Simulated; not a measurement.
Run report: Cd$_{27}$Te$_{26}$H (charge +1), field-gradient calculation (part 1 of 2)

The run: field-gradient calculation of Cd$_{27}$Te$_{26}$H (defect cell, 54 atoms in the cell, total charge +1). Method and program: DFT, PBE, plane-wave PAW, default files, scalar-relativistic, no spin polarisation.

The structure derives from an entry of the Crystallography Open Database. It belongs to a series of runs on one base structure; here: H on a Te site, charge +1, host positions.

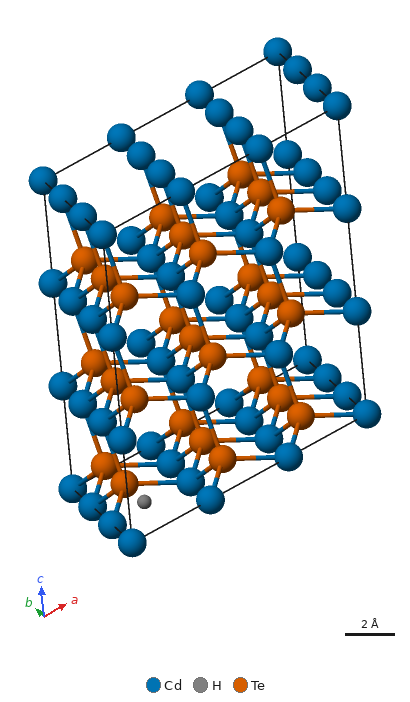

Figure 1. The structure (ball-and-stick view of the cell of the calculation, seen slightly off an axis).

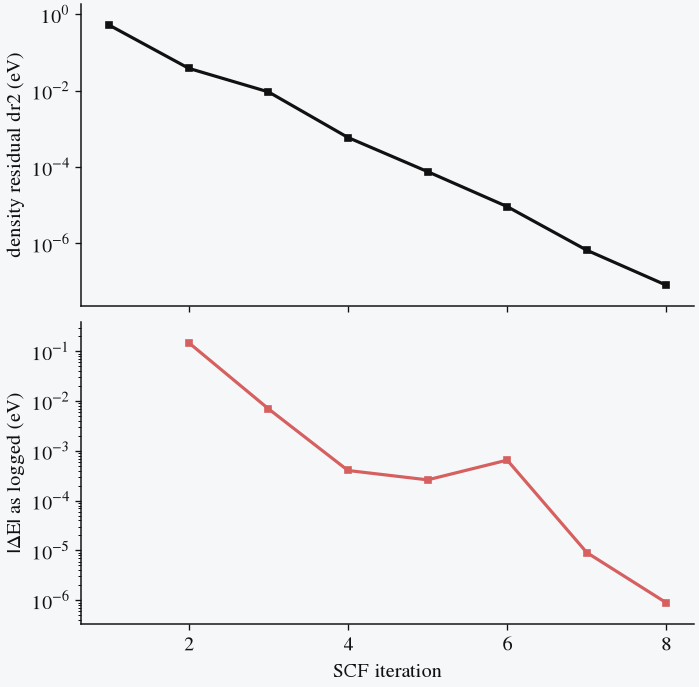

Figure 2. Convergence of the self-consistent field: density residual dr2 and size of the energy change against the SCF iteration. The residual falls at every step.

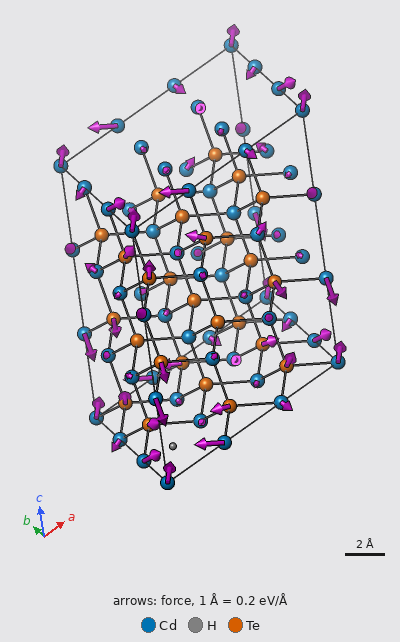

Figure 3. Forces on the atoms as pink arrows (ball-and-stick view of the cell of the calculation, seen slightly off an axis); the smallest are left out. The largest act on Cd1, Cd2, Cd4, Cd10 (0.33 eV/Å); Te29, Te30, Te31, Te33, Te34, Te35 and 6 more (0.24 eV/Å); Cd3, Cd7, Cd9, Cd19, Cd21, Cd25 (0.17 eV/Å). Atoms are counted from 1 in the order of the input and aren't labelled in the picture. The geometry is not a stationary point of this energy.

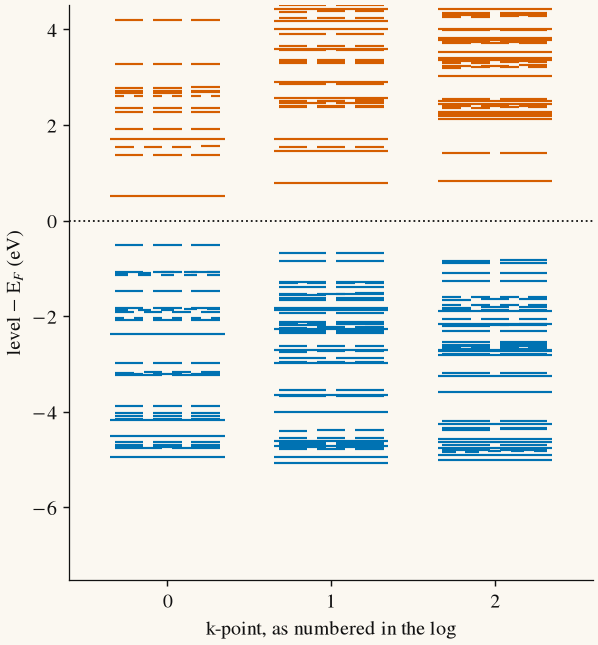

Figure 4. Kohn–Sham levels near the Fermi level (dotted) at the few k-points that the log prints; levels within 0.02 eV of each other stand side by side. Among these points the highest filled and lowest empty levels are 1.02 eV apart, which is the gap on the mesh.

These pictures come from the run below.

Input file
```yaml
crystal:
  lattice:
    - [0.0, 9.615, 9.615]
    - [9.615, 0.0, 9.615]
    - [9.615, 9.615, 0.0]
  atoms:
    - { symbol: Cd, position: [0.0, 0.0, 0.0] }
    - { symbol: Cd, position: [0.0, 0.0, 0.3333333333] }
    - { symbol: Cd, position: [0.0, 0.0, 0.6666666667] }
    - { symbol: Cd, position: [0.0, 0.3333333333, 0.0] }
    - { symbol: Cd, position: [0.0, 0.3333333333, 0.3333333333] }
    - { symbol: Cd, position: [0.0, 0.3333333333, 0.6666666667] }
    - { symbol: Cd, position: [0.0, 0.6666666667, 0.0] }
    - { symbol: Cd, position: [0.0, 0.6666666667, 0.3333333333] }
    - { symbol: Cd, position: [0.0, 0.6666666667, 0.6666666667] }
    - { symbol: Cd, position: [0.3333333333, 0.0, 0.0] }
    - { symbol: Cd, position: [0.3333333333, 0.0, 0.3333333333] }
    - { symbol: Cd, position: [0.3333333333, 0.0, 0.6666666667] }
    - { symbol: Cd, position: [0.3333333333, 0.3333333333, 0.0] }
    - { symbol: Cd, position: [0.3333333333, 0.3333333333, 0.3333333333] }
    - { symbol: Cd, position: [0.3333333333, 0.3333333333, 0.6666666667] }
    - { symbol: Cd, position: [0.3333333333, 0.6666666667, 0.0] }
    - { symbol: Cd, position: [0.3333333333, 0.6666666667, 0.3333333333] }
    - { symbol: Cd, position: [0.3333333333, 0.6666666667, 0.6666666667] }
    - { symbol: Cd, position: [0.6666666667, 0.0, 0.0] }
    - { symbol: Cd, position: [0.6666666667, 0.0, 0.3333333333] }
    - { symbol: Cd, position: [0.6666666667, 0.0, 0.6666666667] }
    - { symbol: Cd, position: [0.6666666667, 0.3333333333, 0.0] }
    - { symbol: Cd, position: [0.6666666667, 0.3333333333, 0.3333333333] }
    - { symbol: Cd, position: [0.6666666667, 0.3333333333, 0.6666666667] }
    - { symbol: Cd, position: [0.6666666667, 0.6666666667, 0.0] }
    - { symbol: Cd, position: [0.6666666667, 0.6666666667, 0.3333333333] }
    - { symbol: Cd, position: [0.6666666667, 0.6666666667, 0.6666666667] }
    - { symbol: H, position: [0.0833333333, 0.0833333333, 0.0833333333] }
    - { symbol: Te, position: [0.0833333333, 0.0833333333, 0.4166666667] }
    - { symbol: Te, position: [0.0833333333, 0.0833333333, 0.75] }
    - { symbol: Te, position: [0.0833333333, 0.4166666667, 0.0833333333] }
    - { symbol: Te, position: [0.0833333333, 0.4166666667, 0.4166666667] }
    - { symbol: Te, position: [0.0833333333, 0.4166666667, 0.75] }
    - { symbol: Te, position: [0.0833333333, 0.75, 0.0833333333] }
    - { symbol: Te, position: [0.0833333333, 0.75, 0.4166666667] }
    - { symbol: Te, position: [0.0833333333, 0.75, 0.75] }
    - { symbol: Te, position: [0.4166666667, 0.0833333333, 0.0833333333] }
    - { symbol: Te, position: [0.4166666667, 0.0833333333, 0.4166666667] }
    - { symbol: Te, position: [0.4166666667, 0.0833333333, 0.75] }
    - { symbol: Te, position: [0.4166666667, 0.4166666667, 0.0833333333] }
    - { symbol: Te, position: [0.4166666667, 0.4166666667, 0.4166666667] }
    - { symbol: Te, position: [0.4166666667, 0.4166666667, 0.75] }
    - { symbol: Te, position: [0.4166666667, 0.75, 0.0833333333] }
    - { symbol: Te, position: [0.4166666667, 0.75, 0.4166666667] }
    - { symbol: Te, position: [0.4166666667, 0.75, 0.75] }
    - { symbol: Te, position: [0.75, 0.0833333333, 0.0833333333] }
    - { symbol: Te, position: [0.75, 0.0833333333, 0.4166666667] }
    - { symbol: Te, position: [0.75, 0.0833333333, 0.75] }
    - { symbol: Te, position: [0.75, 0.4166666667, 0.0833333333] }
    - { symbol: Te, position: [0.75, 0.4166666667, 0.4166666667] }
    - { symbol: Te, position: [0.75, 0.4166666667, 0.75] }
    - { symbol: Te, position: [0.75, 0.75, 0.0833333333] }
    - { symbol: Te, position: [0.75, 0.75, 0.4166666667] }
    - { symbol: Te, position: [0.75, 0.75, 0.75] }
total_charge: 1
kpoints:
  mp_grid: { grid: [2, 2, 2] }
scf:
  occupations: { method: fermi_dirac, width: 0.01 }
hamiltonian:
  xc: pbe
  pseudopotentials: { kind: paw }
output:
  forces: true
  stress: true
  populations: true
  efg:
    quadrupole_moments_barn: { H: 0.00285783 }
    contact_densities: true
```

Launch command:
```bash
dft run input.yaml --threads 4 --pin off --max-ram 10240MiB --backend cpu --events-out ev --progress --plain --runs-dir out
```

Log
```
Cd, Te: output.efg is read without spin–orbit coupling, which moves field gradients at and beside such atoms by some per cent and up to a factor of two; PAW files take it under magnetization.noncollinear and magnetization.spin_orbit
Engine: dft, aarch64-unknown-linux-gnu
Pseudopotentials: kind: paw
Pseudopotential: Cd, paw, valence charge 20, recommended cutoff 420 eV (normal), Cd.paw
Pseudopotential: H, paw, valence charge 1, recommended cutoff 420 eV (normal), H.paw
Pseudopotential: Te, paw, valence charge 16, recommended cutoff 420 eV (normal), Te.paw
Functional definition: PBE
  parameter kappa = 0.804
  parameter beta = 0.06672455060314922
  exchange = pbe_x(kappa = kappa, mu = beta*pi^2/3)
  correlation = pbe_c(beta = beta)
Crystal: 54 atoms, lattice volume = 1777.779 Å³
Basis set: ecut = 420 eV, 34717 PW (Γ), exchange–correlation on 192×192×192 points (8 copies of the dense FFT grid, shifted against one another)
Bands: 574, of which v1, the nominal top of the filled ones, is band 478 counted from 1 (477 counted from 0)
Symmetry: 24 space group operations
Space group: F-43m (ITA 216), of the structure as read, at distance tolerance 1.2e-4 Å
k-points: 3 of 8
Non-local potential: Cd, projectors of the file, l = 0: 3, l = 1: 2, l = 2: 2, l = 3: 1
Non-local potential: H, projectors of the file, l = 0: 2, l = 1: 1
Non-local potential: Te, projectors of the file, l = 0: 2, l = 1: 2, l = 2: 2, l = 3: 2
PAW form: soft (Blöchl's): semilocal exchange-correlation on the pseudo side does not see the compensation charge
PAW one-centre angular grid: Cd, 590 points (default); XC on 64 Gauss nodes
PAW one-centre angular grid: H, 110 points (default); XC on 64 Gauss nodes
PAW one-centre angular grid: Te, 590 points (default); XC on 64 Gauss nodes
Initial density: superposition of atomic densities (neutral atoms scaled as one to the charged cell's electrons: chi_scale 0, normalization atom), corrected by the library's trained network
Initial wavefunctions: pseudopotential atomic-orbital guess
Functional: x = pbe(κ = 0.804, μ = 0.2195149727645171), c = pbe(β = 0.06672455060314922)
SCF iter   1: F=—  HF=-404393.406524 eV  |F-HF|=—  |Δ(HF+E_count)|=         —  Δρ=5.06e-3  dr2=5.20e-1  ethr=1.77e-3  ⟨swp⟩=6.0  Hψ=6136  notcnv=0  defer=105
preconditioner: auto → Resta (q_TF=auto, 2.460 Å⁻¹)  ε∞=3.9  [insulator: Δε(μ)=1.025 eV  Ē_g=11.305 eV  σ=0.010 eV  W_gap=1.00  n_scr=458 (ndim 8)  ℏωp=19.3 eV  f_vac=0.184  D(μ)=0.00/eV (n_scr^D=0)  ε∞_Penn≈3.9]
SCF iter   2: F=—  HF=-404393.257268 eV  |F-HF|=—  |Δ(HF+E_count)|=   1.49e-1  Δρ=1.11e-3  dr2=3.84e-2  ethr=5.44e-5  ⟨swp⟩=2.3  Hψ=2697  notcnv=0  defer=266
SCF iter   3: F=—  HF=-404393.250248 eV  |F-HF|=—  |Δ(HF+E_count)|=   7.02e-3  Δρ=5.41e-4  dr2=9.30e-3  ethr=4.02e-6  ⟨swp⟩=2.3  Hψ=2186  notcnv=0  defer=266
SCF iter   4: F=—  HF=-404393.249844 eV  |F-HF|=—  |Δ(HF+E_count)|=   4.04e-4  Δρ=1.44e-4  dr2=5.94e-4  ethr=9.73e-7  ⟨swp⟩=2.3  Hψ=2200  notcnv=0  defer=266
SCF iter   5: F=—  HF=-404393.250106 eV  |F-HF|=—  |Δ(HF+E_count)|=   2.62e-4  Δρ=4.84e-5  dr2=7.60e-5  ethr=6.22e-8  ⟨swp⟩=2.0  Hψ=2175  notcnv=0  defer=266
SCF iter   6: F=—  HF=-404393.249453 eV  |F-HF|=—  |Δ(HF+E_count)|=   6.53e-4  Δρ=2.05e-5  dr2=9.22e-6  ethr=7.95e-9  ⟨swp⟩=2.0  Hψ=2742  notcnv=0  defer=266
SCF iter   7: F=—  HF=-404393.249462 eV  |F-HF|=—  |Δ(HF+E_count)|=   9.07e-6  Δρ=5.04e-6  dr2=6.66e-7  ethr=9.64e-10  ⟨swp⟩=2.0  Hψ=2566  notcnv=0  defer=266
SCF iter   8: F=-404393.249463 eV  HF=-404393.249463 eV  |F-HF|=1.05e-7  |Δ(HF+E_count)|=   8.86e-7  Δρ=1.90e-6  dr2=8.06e-8  ethr=1.05e-11  ⟨swp⟩=14.7  Hψ=10076  notcnv=0
SCF 1 converged in 8 iterations: F = -404393.249463 eV  dr2 = 8.06e-8
  greatest PAW one-centre occupation: 1.000 electrons in one spin orbital (limit 2), on the Cd atom at site 13 (counted from 0), in its partial waves of l = 0
SCF converged after 8 iterations
Free energy (F): -404393.249463 eV
Harris-Foulkes:  -404393.249463 eV  (|F-HF|=1.05e-7)
Internal energy: -404393.249463 eV  (E = F + TS)
E sigma→0 (E₀):  -404393.249463 eV
Fermi energy:    8.179482 eV
--- Per-component energies (eV) ---
  E_band       = -20906.850846
  E_kinetic    = 18350.130380
  E_local      = -144963.654193  (includes V_loc(G=0)·N_el)
  E_nonlocal   = -7162.796577
  E_hartree    = 73022.878742
  E_xc         = -8013.668037
  E_vxc        = -8705.683362  (∫ρ·V_xc dr)
  E_paw        = -231474.126801  (= ΣΔE_a)
  E_vpaw       = -24470.659754  (= ΣTr[D̂ρ^β])
  E_aug_tail   = -0.006348  (compensation charges beyond the density's cutoff)
  E_ewald      = -104152.006629
  E_smearing   = -0.000000  (= −TS)
  E_closure    = -0.000000  (closes the sum)
  E_deformation_potential = 12.822517  (in the stress; not in F)
  Σ components = -404393.249463   (vs F -404393.249463, Δ=0.00e0)
--- Forces (eV/Å), atoms counted from 1 ---
  atom   1  Cd     0.19126040     0.19126040     0.19126040
  atom   2  Cd    -0.19126040    -0.19126040     0.19126040
  atom   3  Cd     0.00000000    -0.00000000    -0.16602983
  atom   4  Cd    -0.19126040     0.19126040    -0.19126040
  atom   5  Cd     0.08323200    -0.01498671    -0.01498671
  atom   6  Cd     0.01498671    -0.08323200    -0.01498671
  atom   7  Cd     0.00000000    -0.16602983    -0.00000000
  atom   8  Cd     0.01498671    -0.01498671    -0.08323200
  atom   9  Cd     0.16602983     0.00000000     0.00000000
  atom  10  Cd     0.19126040    -0.19126040    -0.19126040
  atom  11  Cd    -0.01498671     0.08323200    -0.01498671
  atom  12  Cd    -0.08323200     0.01498671    -0.01498671
  atom  13  Cd    -0.01498671    -0.01498671     0.08323200
  atom  14  Cd     0.00000000    -0.00000000     0.00000000
  atom  15  Cd     0.01498671     0.01498671     0.08323200
  atom  16  Cd    -0.08323200    -0.01498671     0.01498671
  atom  17  Cd     0.01498671     0.08323200     0.01498671
  atom  18  Cd    -0.01173180     0.01173180     0.01173180
  atom  19  Cd    -0.16602983     0.00000000    -0.00000000
  atom  20  Cd    -0.01498671     0.01498671    -0.08323200
  atom  21  Cd     0.00000000     0.16602983    -0.00000000
  atom  22  Cd    -0.01498671    -0.08323200     0.01498671
  atom  23  Cd     0.08323200     0.01498671     0.01498671
  atom  24  Cd     0.01173180    -0.01173180     0.01173180
  atom  25  Cd     0.00000000    -0.00000000     0.16602983
  atom  26  Cd     0.01173180     0.01173180    -0.01173180
  atom  27  Cd    -0.01173180    -0.01173180    -0.01173180
  atom  28  H     -0.00000000     0.00000000     0.00000000
  atom  29  Te    -0.15755123    -0.15755123     0.08594033
  atom  30  Te     0.15755123     0.15755123     0.08594033
  atom  31  Te    -0.15755123     0.08594033    -0.15755123
  atom  32  Te    -0.00833922     0.00833922     0.00833922
  atom  33  Te    -0.08594033     0.15755123    -0.15755123
  atom  34  Te     0.15755123     0.08594033     0.15755123
  atom  35  Te    -0.08594033    -0.15755123     0.15755123
  atom  36  Te    -0.00348500     0.00348500     0.00348500
  atom  37  Te     0.08594033    -0.15755123    -0.15755123
  atom  38  Te     0.00833922    -0.00833922     0.00833922
  atom  39  Te     0.15755123    -0.08594033    -0.15755123
  atom  40  Te     0.00833922     0.00833922    -0.00833922
  atom  41  Te    -0.00833922    -0.00833922    -0.00833922
  atom  42  Te    -0.00000000     0.00000000    -0.02425212
  atom  43  Te     0.15755123    -0.15755123    -0.08594033
  atom  44  Te    -0.00000000    -0.02425212    -0.00000000
  atom  45  Te     0.02425212     0.00000000     0.00000000
  atom  46  Te     0.08594033     0.15755123     0.15755123
  atom  47  Te    -0.15755123    -0.08594033     0.15755123
  atom  48  Te     0.00348500    -0.00348500     0.00348500
  atom  49  Te    -0.15755123     0.15755123    -0.08594033
  atom  50  Te    -0.02425212     0.00000000    -0.00000000
  atom  51  Te    -0.00000000     0.02425212     0.00000000
  atom  52  Te     0.00348500     0.00348500    -0.00348500
  atom  53  Te    -0.00000000     0.00000000     0.02425212
  atom  54  Te    -0.00348500    -0.00348500    -0.00348500
  max |Σ_I F_I| component: 2.68e-16 eV/Å
--- Stress (GPa, compression-positive) ---
        3.761631       0.000000      -0.000000
        0.000000       3.761631       0.000000
       -0.000000       0.000000       3.761631
  P = ⅓ Tr σ = 3.7616 GPa (37.616 kbar)
--- PAW observables at the nuclei: V_zz in 10²¹ V/m², potentials from the cell's mean, atoms counted from 1 ---
  atom   1  Cd V_zz =   +14.745969   η = 0.0000   by run symmetry: allowed
            electrostatic potential = -7704.294669 V   contact ρ = 1035923.767655 e/Å³
  atom   2  Cd V_zz =   +14.745969   η = 0.0000   by run symmetry: allowed
            electrostatic potential = -7704.294669 V   contact ρ = 1035923.767655 e/Å³
  atom   3  Cd V_zz =    -1.034912   η = 0.3374   by run symmetry: allowed
            electrostatic potential = -7704.523450 V   contact ρ = 1035922.039730 e/Å³
  atom   4  Cd V_zz =   +14.745969   η = 0.0000   by run symmetry: allowed
            electrostatic potential = -7704.294669 V   contact ρ = 1035923.767655 e/Å³
  atom   5  Cd V_zz =    -0.487163   η = 0.7329   by run symmetry: allowed
            electrostatic potential = -7704.602211 V   contact ρ = 1035922.217395 e/Å³
  atom   6  Cd V_zz =    -0.487163   η = 0.7329   by run symmetry: allowed
            electrostatic potential = -7704.602211 V   contact ρ = 1035922.217395 e/Å³
  atom   7  Cd V_zz =    -1.034912   η = 0.3374   by run symmetry: allowed
            electrostatic potential = -7704.523450 V   contact ρ = 1035922.039730 e/Å³
  atom   8  Cd V_zz =    -0.487163   η = 0.7329   by run symmetry: allowed
            electrostatic potential = -7704.602211 V   contact ρ = 1035922.217395 e/Å³
  atom   9  Cd V_zz =    -1.034912   η = 0.3374   by run symmetry: allowed
            electrostatic potential = -7704.523450 V   contact ρ = 1035922.039730 e/Å³
  atom  10  Cd V_zz =   +14.745969   η = 0.0000   by run symmetry: allowed
            electrostatic potential = -7704.294669 V   contact ρ = 1035923.767655 e/Å³
  atom  11  Cd V_zz =    -0.487163   η = 0.7329   by run symmetry: allowed
            electrostatic potential = -7704.602211 V   contact ρ = 1035922.217395 e/Å³
  atom  12  Cd V_zz =    -0.487163   η = 0.7329   by run symmetry: allowed
            electrostatic potential = -7704.602211 V   contact ρ = 1035922.217395 e/Å³
  atom  13  Cd V_zz =    -0.487163   η = 0.7329   by run symmetry: allowed
            electrostatic potential = -7704.602211 V   contact ρ = 1035922.217395 e/Å³
  atom  14  Cd V_zz =    -0.000000   η = 0.0000   by run symmetry: forbidden
            electrostatic potential = -7704.660659 V   contact ρ = 1035922.220085 e/Å³
  atom  15  Cd V_zz =    -0.487163   η = 0.7329   by run symmetry: allowed
            electrostatic potential = -7704.602211 V   contact ρ = 1035922.217395 e/Å³
  atom  16  Cd V_zz =    -0.487163   η = 0.7329   by run symmetry: allowed
            electrostatic potential = -7704.602211 V   contact ρ = 1035922.217395 e/Å³
  atom  17  Cd V_zz =    -0.487163   η = 0.7329   by run symmetry: allowed
            electrostatic potential = -7704.602211 V   contact ρ = 1035922.217395 e/Å³
  atom  18  Cd V_zz =    +0.130979   η = 0.0000   by run symmetry: allowed
            electrostatic potential = -7704.669842 V   contact ρ = 1035922.062272 e/Å³
  atom  19  Cd V_zz =    -1.034912   η = 0.3374   by run symmetry: allowed
            electrostatic potential = -7704.523450 V   contact ρ = 1035922.039730 e/Å³
  atom  20  Cd V_zz =    -0.487163   η = 0.7329   by run symmetry: allowed
            electrostatic potential = -7704.602211 V   contact ρ = 1035922.217395 e/Å³
  atom  21  Cd V_zz =    -1.034912   η = 0.3374   by run symmetry: allowed
            electrostatic potential = -7704.523450 V   contact ρ = 1035922.039730 e/Å³
  atom  22  Cd V_zz =    -0.487163   η = 0.7329   by run symmetry: allowed
            electrostatic potential = -7704.602211 V   contact ρ = 1035922.217395 e/Å³
  atom  23  Cd V_zz =    -0.487163   η = 0.7329   by run symmetry: allowed
            electrostatic potential = -7704.602211 V   contact ρ = 1035922.217395 e/Å³
  atom  24  Cd V_zz =    +0.130979   η = 0.0000   by run symmetry: allowed
            electrostatic potential = -7704.669842 V   contact ρ = 1035922.062272 e/Å³
  atom  25  Cd V_zz =    -1.034912   η = 0.3374   by run symmetry: allowed
            electrostatic potential = -7704.523450 V   contact ρ = 1035922.039730 e/Å³
  atom  26  Cd V_zz =    +0.130979   η = 0.0000   by run symmetry: allowed
```

A run of the calculation behind this (54 atoms in its input) took 2.4 min (wall time) on 4 threads of Arm Neoverse V1, with a peak memory of 5.9 GiB. The machine was shared with other jobs. The program was a development build.
